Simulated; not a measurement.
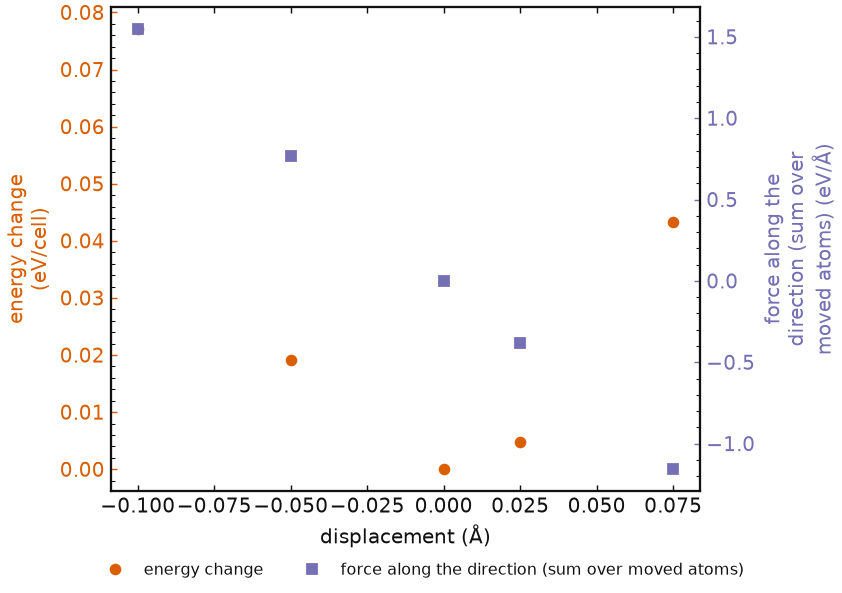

Figure. Energy change and force along the direction (sum over moved atoms) against displacement for Ti₃Al, space group P6_3/mmc (No. 194).

The energy rises on both sides of the starting structure, which is therefore the lowest of these points. The energy change is 0.0771 eV/cell at displacement −0.100 Å and 0.0433 eV/cell at 0.075 Å; the lowest computed point is at displacement 0.000 Å (0.0000 eV/cell). The force along the direction (sum over moved atoms) falls from 1.55 eV/Å at displacement −0.100 Å to −1.16 eV/Å at 0.075 Å, and changes sign near 0.000 Å.

Method: all atoms of one element of a crystal moved along a line, all else fixed, by plane-wave density functional theory with PAW datasets, free energies less that of the undisturbed cell; scalar-relativistic. Level: PBEsol, no spin polarisation.

- wave cutoff: 420 eV
- k mesh: 12×12×10
- occupations: Gaussian
- smearing width: 0.15 eV
- k shift: (0, 0, 0) (mesh steps)
- start: relaxed
- moved element: Ti
- direction: (0.5774, 0.5774, 0.5774) (Cartesian unit vector)

The given structure:
```yaml
crystal:
  lattice:
    - [5.68780, 0.00000, 0.00000]
    - [-2.84390, 4.92578, 0.00000]
    - [0.00000, 0.00000, 4.60772]
  atoms:
    - { symbol: Ti, position: [0.83031, 0.16969, 0.25000] }
    - { symbol: Ti, position: [0.66062, 0.83031, 0.75000] }
    - { symbol: Ti, position: [0.83031, 0.66062, 0.25000] }
    - { symbol: Ti, position: [0.16969, 0.83031, 0.75000] }
    - { symbol: Ti, position: [0.33938, 0.16969, 0.25000] }
    - { symbol: Ti, position: [0.16969, 0.33938, 0.75000] }
    - { symbol: Al, position: [0.33333, 0.66667, 0.25000] }
    - { symbol: Al, position: [0.66667, 0.33333, 0.75000] }
```

Run times: 5 of the runs behind this (PBEsol single point; inputs of 8 atoms) needed 6.1 to 62 s of wall time each (median 58 s), on 2 threads of AMD EPYC 9R45 (Zen 5). Launch command: `dft run input.yaml --threads 2 --pin off --max-ram 5120MiB --backend cpu --events-out ev --progress --plain --runs-dir out`. The hosts were shared with other jobs. The program was a development build.
